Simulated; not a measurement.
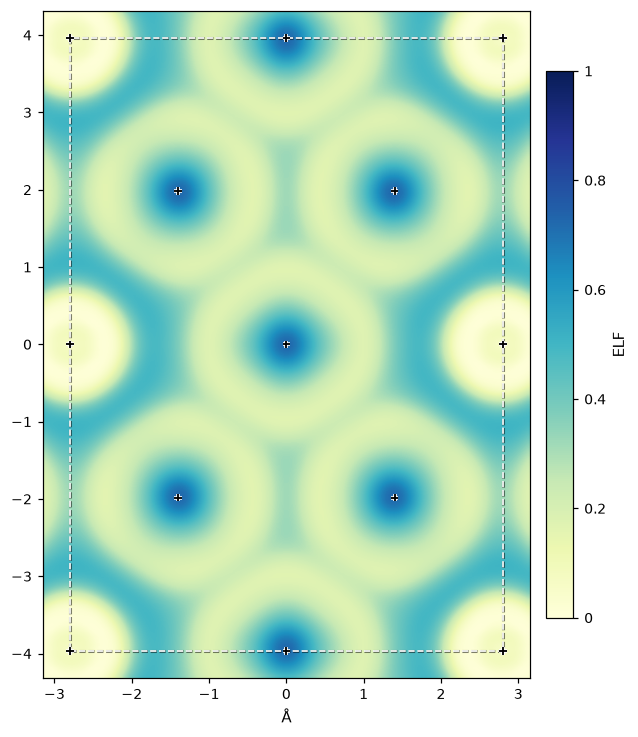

The ELF on a plane through atoms (crosses mark nuclei in the plane).

Computed with DFT r2SCAN, scalar-relativistic, plane waves, PAW.

Candidates:
A. AlNi3, a = 5.60 Å, b = 5.60 Å, c = 5.60 Å, α = 90.00°, β = 90.00°, γ = 90.00°. Space group Fm-3m; a structure from a database of computed crystals, not necessarily the ambient phase; the program warned that a starting moment wasn't kept; spin-polarised, but the moments vanished.
B. TaGa3, a = 3.79 Å, b = 3.79 Å, c = 8.67 Å, α = 90.00°, β = 90.00°, γ = 90.00°. Space group I4/mmm.

> Which system is this?

Candidate A: AlNi3 on the (011) plane of the conventional cell, which holds Al and Ni. Al–Ni (2.43 Å): the ELF is about 0.40 at the midpoint. Ni–Ni (2.43 Å): the ELF is about 0.25 at the midpoint; no localised pair shows between them.

Wall times with 4 atoms in the input: r2SCAN cell relaxation, 3.6 min on one thread of Intel Xeon at 2.7 GHz; r2SCAN single point, 6.4 min on one thread of Arm Neoverse V1. This isn't a like-for-like benchmark. The hosts were shared, so the times are rough. The program was a development build.
